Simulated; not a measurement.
# AgSi53H (charge −1): geometry relaxation (part 1 of 5)

AgSi53H (defect cell, 55 atoms in the cell, total charge −1), computed with DFT PBE, scalar-relativistic, plane waves, PAW, spin-polarised.

The structure derives from an entry of the Crystallography Open Database.

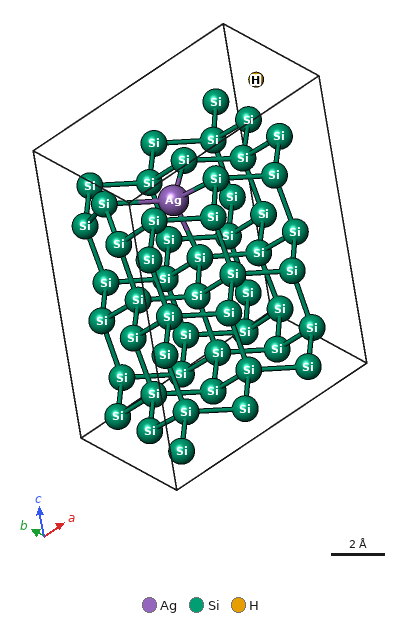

*The starting structure (ball-and-stick view of the cell of the calculation, seen slightly off an axis).*

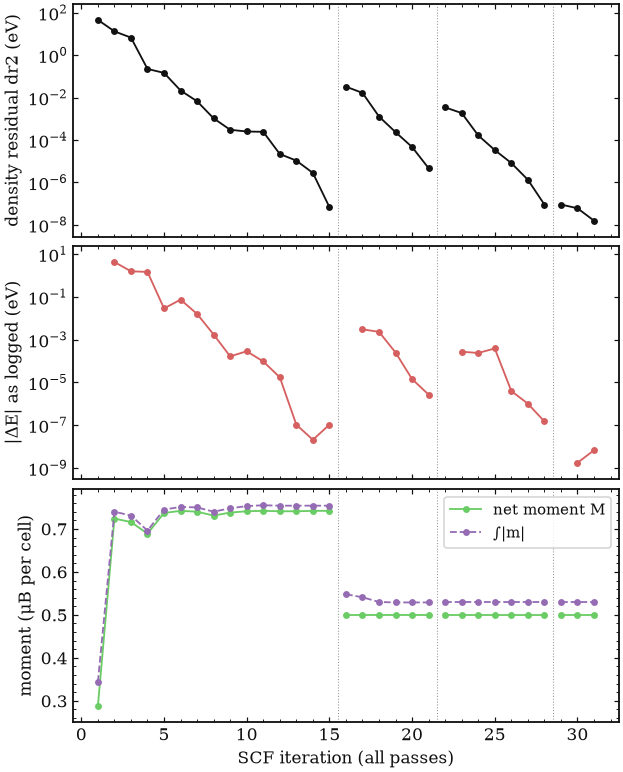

*Convergence of the self-consistent field: density residual dr2, size of the energy change and magnetic moment against the SCF iteration. The dotted lines part the SCF passes of the relaxation: geometry steps, rejected trials and re-solves on a re-selected basis.*

The passes take 15, 6, 7 and 3 iterations. The net moment goes from 0.3 to 0.5 μB per cell.

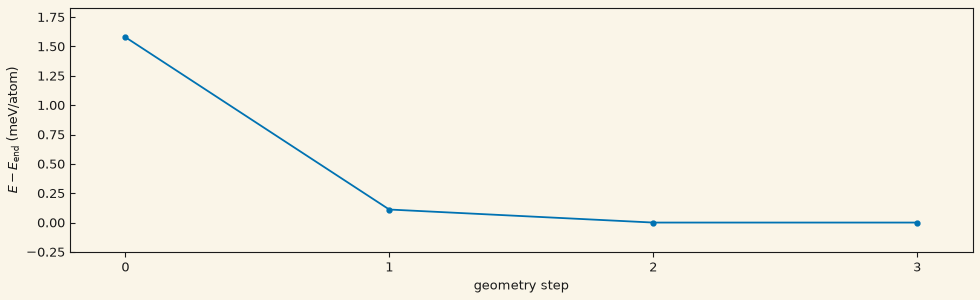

*Progress of the relaxation, step by step (the first geometry is step 0 here and step 1 in the log).*

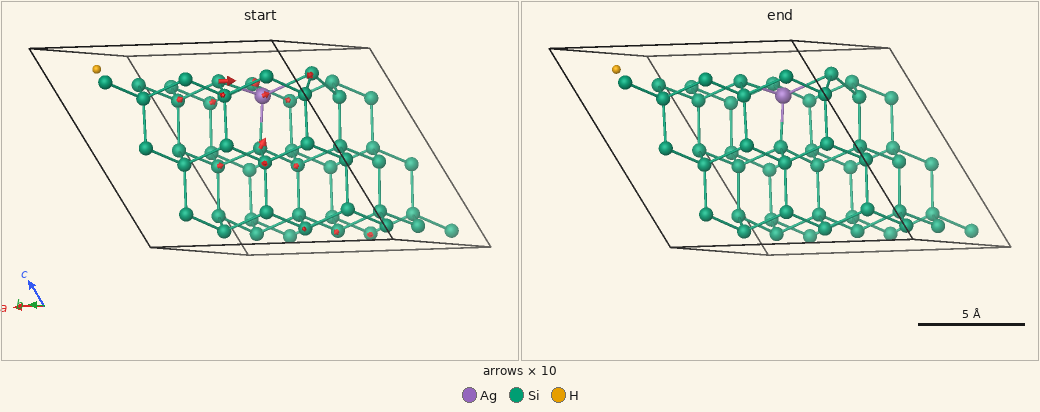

*Before (left) and after (right) the relaxation, at one scale (ball-and-stick view of the cell of the calculation, seen at an oblique angle). The red arrows give the displacements, magnified 10 times.*

After 3 geometry steps the energy has fallen by 1.6 meV per atom. Largest force component: 0.49 eV/Å at the start, 0.022 eV/Å at the end. The largest move is that of Si29, 0.086 Å. Largest moves by element: Si 0.086 Å, Ag 0.038 Å, H 0.016 Å. The cell doesn't change. Distances before and after: Ag1–Si38 2.755 → 2.681 Å, Ag1–Si29 2.507 → 2.451 Å, Ag1–Si28 2.489 → 2.452 Å, Si19–Si29 2.323 → 2.356 Å. Among the angles that change: Si29–Si2–Si30 108.4° → 111.6°, Si2–Si29–Si19 109.6° → 106.9°, Ag1–Si29–Si2 106.1° → 108.7°. (Atoms are counted from 1 in the order of the input.)

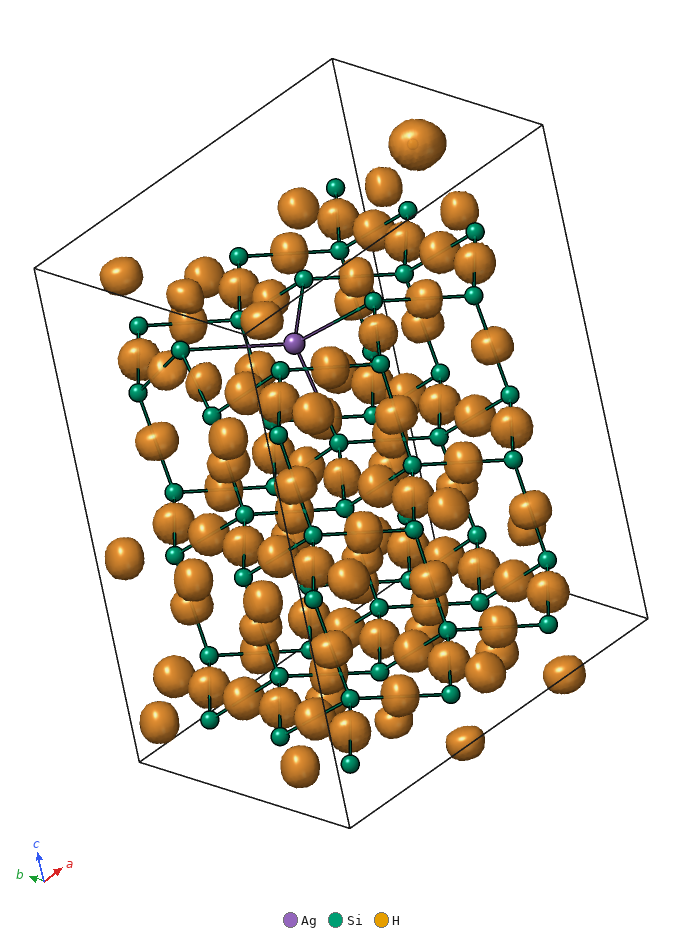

*Isosurface of the ELF at 0.9 (orange), seen slightly off an axis. Only the valence region is drawn (cores and ρ < 0.01 e/Å³ removed). Sticks mark near contacts. The outline is the calculation cell.*

Values along the shortest contacts: Si–H (1.54 Å): the ELF climbs to about 1 towards the hydrogen, as it does in any bond to H (a covalent bond by its length). Core electrons are frozen (PAW), so the fields are smoothed inside the atomic spheres.

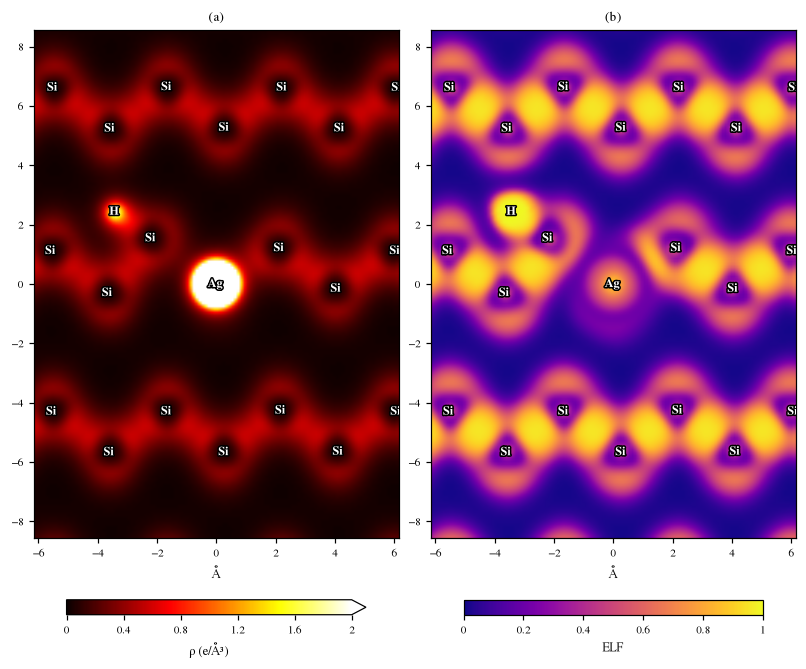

*(a) valence electron density; (b) electron localisation function on the (011̄) plane of the calculation cell.*

Atoms in the plane: Ag, Si and H. Si–H (1.54 Å): ρ is about 0.65 e/Å³ halfway; the ELF climbs to about 1 towards the hydrogen; a covalent bond by its length. Si–Si (2.35 Å): the density is about 0.55 e/Å³ at the midpoint, a local maximum along the line; the ELF peaks at about 0.95 between the atoms (a shared electron pair). Si–Ag (2.45 Å): ρ is about 0.48 e/Å³ halfway; the ELF is about 0.40 at the midpoint. Si–Ag (2.68 Å): the density is about 0.28 e/Å³ at the midpoint; the ELF peaks at about 0.65 in the valence shell of Si, 0.9 Å from its nucleus, and drops to about 0.20 between the two atoms. Away from the nuclei the density in this plane falls to 0.02 e/Å³ at its lowest. The strong features right at Ag lie inside the PAW spheres (semicore, d or f shells) and say nothing about bonding.

These pictures come from the run below.

### The input
```yaml
crystal:
  lattice:
    - [8.2045149731, 0.0, -8.2045149731]
    - [0.0, 8.2045149731, -8.2045149731]
    - [8.2045149731, 8.2045149731, 0.0]
  atoms:
    - { symbol: Ag, position: [0.3889764615, 0.4272446388, 0.7594405394], spin: 0.2 }
    - { symbol: Si, position: [0.4215037706, 0.415459051, 0.0827628327] }
    - { symbol: Si, position: [0.421500835, 0.4154851427, 0.4139545931] }
    - { symbol: Si, position: [0.4215165311, 0.0808095018, 0.7485895569] }
    - { symbol: Si, position: [0.4214902432, 0.0807757908, 0.082809744] }
    - { symbol: Si, position: [0.4200796004, 0.082494711, 0.4155639842] }
    - { symbol: Si, position: [0.4215233146, 0.7497131259, 0.7485409569] }
    - { symbol: Si, position: [0.422206362, 0.7484202522, 0.0815238386] }
    - { symbol: Si, position: [0.4214931331, 0.7497346655, 0.4138706351] }
    - { symbol: Si, position: [0.0877453311, 0.4094632118, 0.7425731894] }
    - { symbol: Si, position: [0.0876174152, 0.4095252174, 0.0938749757] }
    - { symbol: Si, position: [0.0848073145, 0.4157989683, 0.4165026735] }
    - { symbol: Si, position: [0.0847922836, 0.08342942, 0.7488857462] }
    - { symbol: Si, position: [0.087268555, 0.0818821073, 0.0822443947] }
    - { symbol: Si, position: [0.0847611558, 0.0834672941, 0.4165419702] }
    - { symbol: Si, position: [0.0876936711, 0.7607662285, 0.7425966102] }
    - { symbol: Si, position: [0.0872624756, 0.7491663881, 0.0822444932] }
    - { symbol: Si, position: [0.0872836373, 0.7491577352, 0.4149621108] }
    - { symbol: Si, position: [0.747011638, 0.4167947145, 0.7498846113] }
    - { symbol: Si, position: [0.757261294, 0.4148150415, 0.0808060291] }
    - { symbol: Si, position: [0.7468765811, 0.416809656, 0.4200965099] }
    - { symbol: Si, position: [0.7468863854, 0.0869533372, 0.7499219157] }
    - { symbol: Si, position: [0.7538105933, 0.0823751375, 0.0820215536] }
    - { symbol: Si, position: [0.7538134194, 0.0823764779, 0.4154648454] }
    - { symbol: Si, position: [0.7572832059, 0.7476991807, 0.7479072215] }
    - { symbol: Si, position: [0.7572500992, 0.7476856615, 0.0807848588] }
    - { symbol: Si, position: [0.7538236868, 0.7489397665, 0.4154540756] }
    - { symbol: Si, position: [0.4996855611, 0.5014223953, 0.497912709], spin: 0.2 }
    - { symbol: Si, position: [0.5019589559, 0.5024570261, 0.8344966995], spin: 0.2 }
    - { symbol: Si, position: [0.5075756263, 0.498610833, 0.1637492341] }
    - { symbol: Si, position: [0.5040413883, 0.1655285631, 0.4986327717] }
    - { symbol: Si, position: [0.5000781014, 0.16654556, 0.8330725586], spin: 0.2 }
    - { symbol: Si, position: [0.5040350016, 0.1655003637, 0.1655018483] }
    - { symbol: Si, position: [0.5040461313, 0.8324346305, 0.4985806658] }
    - { symbol: Si, position: [0.5075941901, 0.8306396771, 0.83171548] }
    - { symbol: Si, position: [0.5075645345, 0.8306524125, 0.1637491245] }
    - { symbol: Si, position: [0.1723780096, 0.499128394, 0.4948905841] }
    - { symbol: Si, position: [0.0982213647, 0.5231905952, 0.8574138819], spin: 0.2 }
    - { symbol: Si, position: [0.1723648155, 0.4991436823, 0.1672095504] }
    - { symbol: Si, position: [0.169903259, 0.1658601267, 0.4989464307] }
    - { symbol: Si, position: [0.1723925438, 0.1617789134, 0.8322201102] }
    - { symbol: Si, position: [0.1723533652, 0.1618209651, 0.1672473724] }
    - { symbol: Si, position: [0.1723605544, 0.8341754788, 0.494899364] }
    - { symbol: Si, position: [0.1723874285, 0.8341430337, 0.8322214435] }
    - { symbol: Si, position: [0.1719004783, 0.8318598843, 0.1649411866] }
    - { symbol: Si, position: [0.8341689808, 0.4992013404, 0.5001467087] }
    - { symbol: Si, position: [0.8367777641, 0.4966425513, 0.8297517763] }
    - { symbol: Si, position: [0.8366761732, 0.4966393933, 0.1706216958] }
    - { symbol: Si, position: [0.8341219601, 0.167076525, 0.5001888957] }
    - { symbol: Si, position: [0.8341539225, 0.1670574312, 0.8322839827] }
    - { symbol: Si, position: [0.8373078853, 0.1652233291, 0.1655704313] }
    - { symbol: Si, position: [0.8373207139, 0.8324807845, 0.4983135376] }
    - { symbol: Si, position: [0.8367380244, 0.8374800099, 0.8297336499] }
    - { symbol: Si, position: [0.8372949125, 0.83247589, 0.1655528523] }
    - { symbol: H, position: [-0.0624124098, 0.5766427322, 0.9096427546] }
  host:
    lattice:
      - [0.0, 2.7348383244, 2.7348383244]
      - [2.7348383244, 0.0, 2.7348383244]
      - [2.7348383244, 2.7348383244, 0.0]
    atoms:
      - { symbol: Si, position: [0.75, 0.75, 0.75] }
      - { symbol: Si, position: [0.5, 0.5, 0.5] }
total_charge: -1
basis:
  ecutwfc: 420
  xc_grid: 2
kpoints:
  mp_grid: { grid: [2, 2, 2], shift: [0.0, 0.0, 0.0] }
hamiltonian:
  xc: pbe
scf:
  occupations: { method: gaussian, width: 0.01 }
output:
  forces: true
  stress: false
  eigenvalues: true
  populations: true
  charged_corrections:
    defect_position: [0.41666667, 0.41666667, 0.75]
    epsilon: [[12.9813, 0.0, 0.0], [0.0, 12.9813, 0.0], [0.0, 0.0, 12.9813]]
  write_density: true
  write_potential: true
  elf: true
  volumetric_format: npy
magnetization:
  spin_polarized: true
relax:
  adjacent_minimum: "off"
  f_tol: 0.025
  max_steps: 60
```

Launch command:
```bash
dft run input.yaml --threads 8 --pin off --max-ram 22528MiB --backend cpu --events-out ev --progress --plain --runs-dir out
```

### The program's output
```
Engine: dft, aarch64-unknown-linux-gnu
Pseudopotentials: kind: paw
Pseudopotential: Ag, paw, valence charge 19, recommended cutoff 420 eV (normal), Ag.paw
Pseudopotential: Si, paw, valence charge 4, recommended cutoff 420 eV (normal), Si.paw
Pseudopotential: H, paw, valence charge 1, recommended cutoff 420 eV (normal), H.paw
Functional definition: PBE
  parameter kappa = 0.804
  parameter beta = 0.06672455060314922
  exchange = pbe_x(kappa = kappa, mu = beta*pi^2/3)
  correlation = pbe_c(beta = beta)
Crystal: 55 atoms, lattice volume = 1104.559 Å³
Basis set: ecut = 420 eV, 21595 PW (Γ), exchange–correlation on 160×160×160 points (8 copies of the dense FFT grid, shifted against one another)
Bands: 172, of which v1, the nominal top of the filled ones, is band 117 counted from 1 (116 counted from 0)
Symmetry: 1 space group operations
Space group: P1 (ITA 1), of the structure as read, at distance tolerance 1.0e-4 Å
Magnetic group: BNS 1.1 (UNI 1), of the structure as read, at distance tolerance 1.0e-4 Å
k-points: 8
Non-local potential: Ag, projectors of the file, l = 0: 3, l = 1: 2, l = 2: 2, l = 3: 1
Non-local potential: Si, projectors of the file, l = 0: 2, l = 1: 2, l = 2: 2
Non-local potential: H, projectors of the file, l = 0: 2, l = 1: 1
PAW form: soft (Blöchl's): semilocal exchange-correlation on the pseudo side does not see the compensation charge
PAW one-centre angular grid: Ag, 590 points (default); XC on 64 Gauss nodes
PAW one-centre angular grid: Si, 110 points (default); XC on 64 Gauss nodes
PAW one-centre angular grid: H, 110 points (default); XC on 64 Gauss nodes
Initial density: superposition of atomic densities (chi_scale 0.1, normalization cell)
Starting moments: Σ|m| = 1 μB on 5 of 55 sites
Initial wavefunctions: pseudopotential atomic-orbital guess
Functional: x = pbe(κ = 0.804, μ = 0.2195149727645171), c = pbe(β = 0.06672455060314922)
```

Timing: the PBE relaxation behind this (55 atoms in its input) took 3.5 min of wall time on 8 threads of Arm Neoverse V1, with a peak memory of 8.4 GiB. The machine was shared, and the program was a development build.
